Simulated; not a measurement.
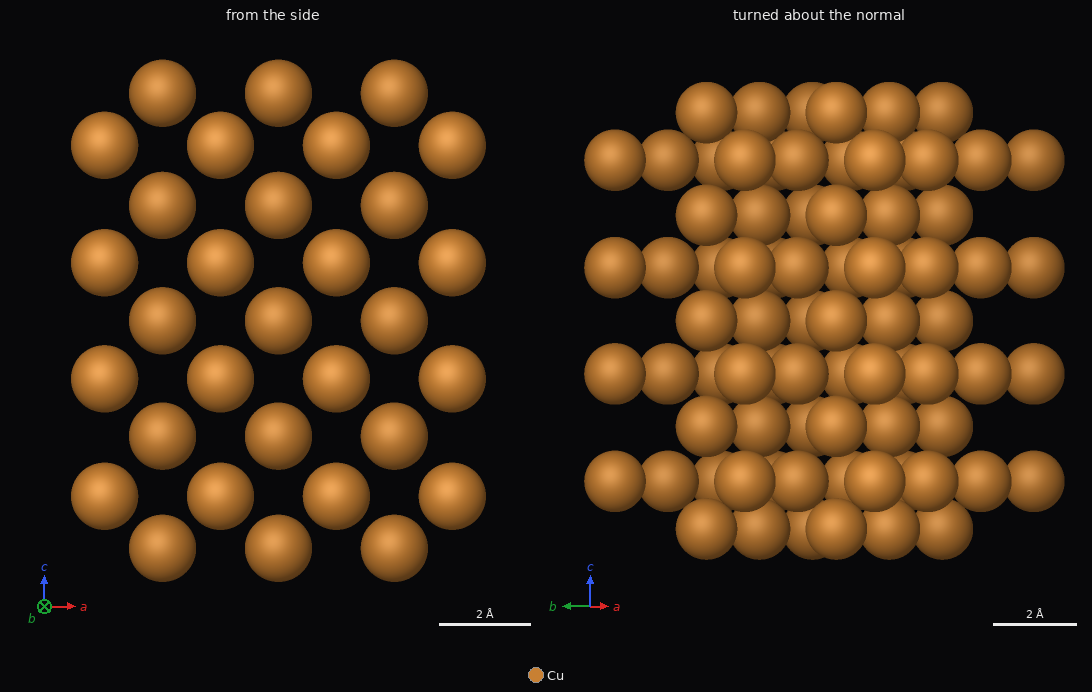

A spheres-only picture of a periodic slab, seen from the side and turned about the normal. The surface normal points up in side views; the vacuum is left out. 3×2 cells are drawn in the plane, with atoms at the edges repeated.

The cell holds 9 Cu. The slab was cut from bulk Cu (Fm-3m).

Read the thickness off the scale bar.

Answer. About 10 Å from the lowest to the highest atom.

Name the atomic layers in order from the top face down.

Answer. Nine planes: Cu / Cu / Cu / Cu / Cu / Cu / Cu / Cu / Cu.

What is the orientation of the surface?

Answer. (1 1 0).

The numbers come from an electronic-structure code, DFT PBE, scalar-relativistic, plane waves, PAW, using a basis cut at 420 eV, 13×10×1 k-points, Gaussian smearing of 0.1 eV, no spin polarisation.

How large is the work function at the top and at the bottom?

Answer. 4.34 eV on both faces.

The initial geometry was a structure based on an entry of the Crystallography Open Database, from which, or from its relaxed cell, a slab was cut. The atoms were relaxed in a fixed cell with the program, DFT PBE, scalar-relativistic, plane waves, PAW.

Run time: the PBE relaxation behind this (9 atoms in its input) needed 7 min (wall time) on one thread of virtual AMD Turin (Zen 5), with a peak memory of 1 GiB. Launch command: `dft run input.yaml --threads 1 --pin off --max-ram 2560MiB --backend cpu --events-out ev --progress --plain --runs-dir out`. The host was shared, so the time is rough. The program was a development build.
